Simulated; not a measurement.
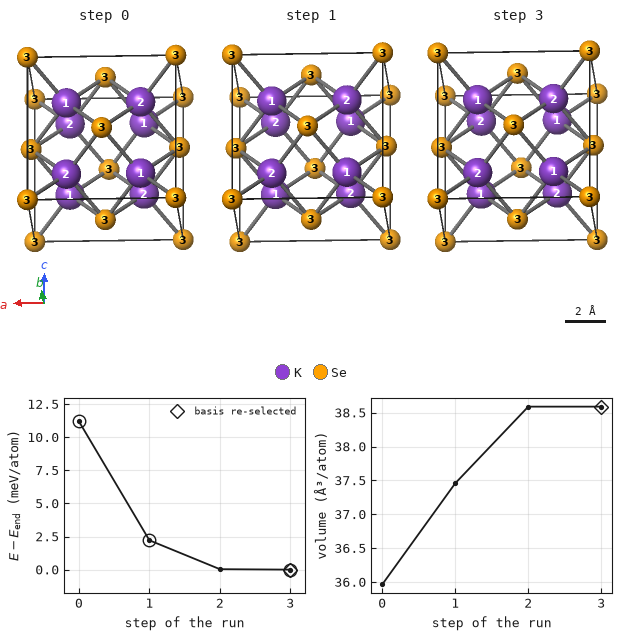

Frames of a relaxation of crystalline K₂Se (a generated structure, set up in Fm-3m), marked on the history of the run. Style: ball-and-stick. Shown: the conventional cell (4 times the calculation's cell), from a free direction. Lengths and directions refer to the drawn axes.

Case: Li → K on all its sites, cell and atoms relaxed.

The calculation used an electronic-structure code, DFT PBE, scalar-relativistic, plane waves, PAW.

The input:
```yaml
crystal:
  lattice:
    - [0.0, 3.7785258699, 3.7785258699]
    - [3.7785258699, 0.0, 3.7785258699]
    - [3.7785258699, 3.7785258699, 0.0]
  atoms:
    - { symbol: K, position: [0.75, 0.75, 0.75] }
    - { symbol: K, position: [0.25, 0.25, 0.25] }
    - { symbol: Se, position: [0.0, 0.0, 0.0] }
basis:
  ecutwfc: 420
kpoints:
  mp_grid: { grid: [6, 6, 6] }
hamiltonian:
  xc: pbe
scf:
  occupations: { method: gaussian, width: 0.02 }
output:
  forces: true
  stress: true
  eigenvalues: true
relax:
  adjacent_minimum: "off"
  f_tol: 0.01
  max_steps: 60
  cell: { stress_tol: 0.1 }
```

Run as
```bash
dft run input.yaml --threads 1 --pin off --max-ram 2560MiB --backend cpu --events-out ev --progress --plain --runs-dir out
```

### What happens along the run?

After 2 accepted moves (3 points after the start) the energy has fallen by 11.2 meV per atom. All forces vanish by symmetry, so only the cell relaxes. The pressure goes from 1.39 to 0.06 GPa. The SCF was repeated once at an unchanged geometry on a basis and grid sized afresh for the cell, which shifted the energy by less than 0.05 meV per atom at most. No atom moves by more than 0.005 Å relative to the cell. The drawn cell changes as follows: a = b = c 7.557 → 7.737 Å (+2.4 %); the volume changes by +7.3 %. Some distances before and after: K1–Se3 3.272 → 3.350 Å. The space group stays Fm-3m (No. 225). Cost: 5.4 s on 1 thread of Intel(R) Xeon(R) 6975P-C (Granite Rapids), with other jobs on the host, peak memory 0.45 GiB. From step 0 to 1: volume +4.2 %, energy −9.0 meV per atom. From step 1 to 3: volume +3.0 %, energy −2.2 meV per atom.

```json
{"step": "0", "E − E(0), meV/atom": "0.00", "pressure, GPa": "1.39", "volume, Å³/atom": "35.965", "note": ""}
{"step": "1", "E − E(0), meV/atom": "-8.98", "pressure, GPa": "0.57", "volume, Å³/atom": "37.458", "note": ""}
{"step": "2", "E − E(0), meV/atom": "-11.16", "pressure, GPa": "0.06", "volume, Å³/atom": "38.589", "note": ""}
{"step": "3", "E − E(0), meV/atom": "-11.19", "pressure, GPa": "0.06", "volume, Å³/atom": "38.589", "note": "same geometry, new basis"}
```
